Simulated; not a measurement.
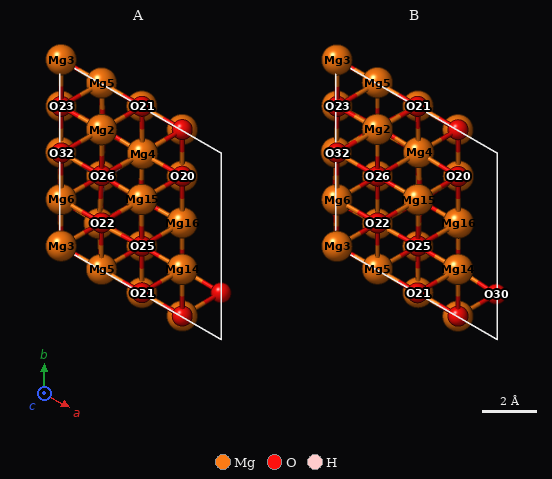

Two geometries of a defect cell of composition Mg₁₆HO₁₆, drawn at one scale. One is the start of a relaxation, the other its converged end. The picture is a ball-and-stick view of the cell of the calculation (origin shifted), seen along the c axis.

Computed with DFT PBE, scalar-relativistic, plane waves, PAW. Set-up: plane-wave cutoff 420 eV; k-point mesh 2 × 2 × 2; occupations gaussian; smearing width 0.02 eV; mesh shifted by (0.5, 0.5, 0.5); collinear spin; atoms relaxed in a fixed cell; force threshold 0.03 eV/Å; at most 40 steps.

Which geometry has the lower energy?

Answer. Structure B is the relaxed one. Atoms near the defect were shaken at random by about 0.05 Å in each direction, so part of the fall in energy undoes that. The largest move is that of an O atom, 0.19 Å roughly along [3 1 0]. By element the largest moves are O 0.19 Å, Mg 0.11 Å, H 0.07 Å. The lattice vectors keep their values. Among the contacts that change: Mg–O 2.054 → 2.217 Å, Mg–O 2.215 → 2.075 Å, Mg–O 2.091 → 2.218 Å, Mg–O 2.211 → 2.102 Å. Among the angles between lasting bonds that change: Mg–O–Mg 95.3° → 87.8°, Mg–O–Mg 87.0° → 93.4°, Mg–O–Mg 94.8° → 89.3°. Over 3 geometry steps the energy falls by 0.637 eV per cell of the calculation. Largest force component: 1.8 eV/Å at the start, 0.0025 eV/Å at the end.

Limits of the set-up: the periodic images lie only 7.4 Å apart, so the values are limited by the cell's size.

The PBE relaxation behind this (33 atoms in its input) took 31 s (wall time) on 8 threads of Arm Neoverse V2, with a peak memory of 1.9 GiB. The command was `dft run input.yaml --threads 8 --pin off --max-ram 16384MiB --backend cpu --events-out ev --progress --plain --runs-dir out`. The host was shared, and the program was a development build.
